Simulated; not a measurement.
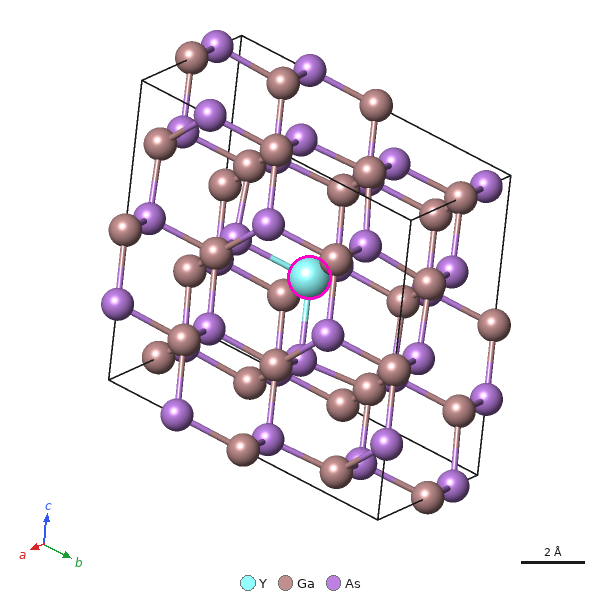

Crystal structure, ball-and-stick style, seen slightly off an axis. Thin lines show the supercell, with boundary atoms drawn in all their periodic places. The host is GaAs, in a cell of 32 sites, and the cell is neutral. A ring marks the defect's site.

Q: What kind of defect was put in?

A: Yttrium on a gallium site (a substitutional impurity). It is bonded to four As in a tetrahedral arrangement at about 2.7 Å.

The atoms were relaxed in the host's cell with DFT PBEsol, scalar-relativistic, plane waves, PAW.

Timing: the PBEsol relaxation behind this (32 atoms in its input) took 46 s on 8 threads of Arm Neoverse V1, with a peak memory of 2.3 GiB. The machine was shared, so the time is rough. The program was a development build.
